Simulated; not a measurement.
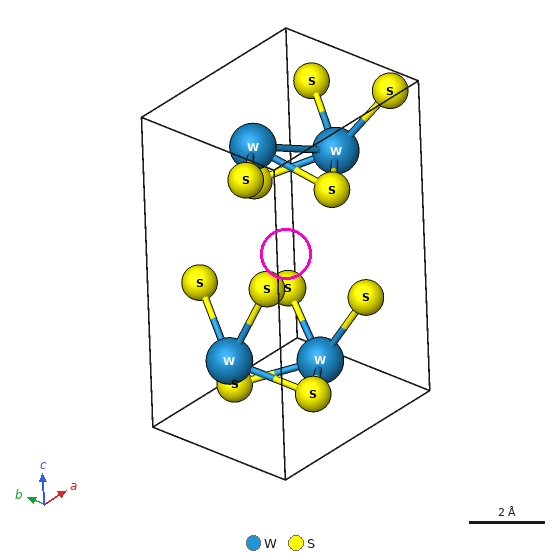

We look at a ball-and-stick model of the crystal slightly off an axis. The frame is the supercell; atoms at its boundary are shown with their periodic copies. The host is WS₂, in a cell of 15 sites, and the cell is neutral. A ring marks the defect's site.

Which defect is modelled here, and what are its neighbours?

Answer. A tungsten vacancy. Around the empty site lie six S at about 2.3 to 2.5 Å.

Computational set-up: DFT PBE, scalar-relativistic, plane waves, PAW, plane-wave cutoff 420 eV, k-mesh 1×1×1, Gaussian smearing of 0.01 eV, collinear spins.

Is the defect magnetic?

Answer. Yes, a net moment of 2.0 μB per cell in this solution.

The atoms were relaxed in the host's cell with DFT PBE, scalar-relativistic, plane waves, PAW.

A run of the PBE relaxation behind this (14 atoms in its input) took 4.9 s of wall time on 4 threads of Arm Neoverse V2, with a peak memory of 0.5 GiB. The machine was shared, so the time is rough. The program was a development build.
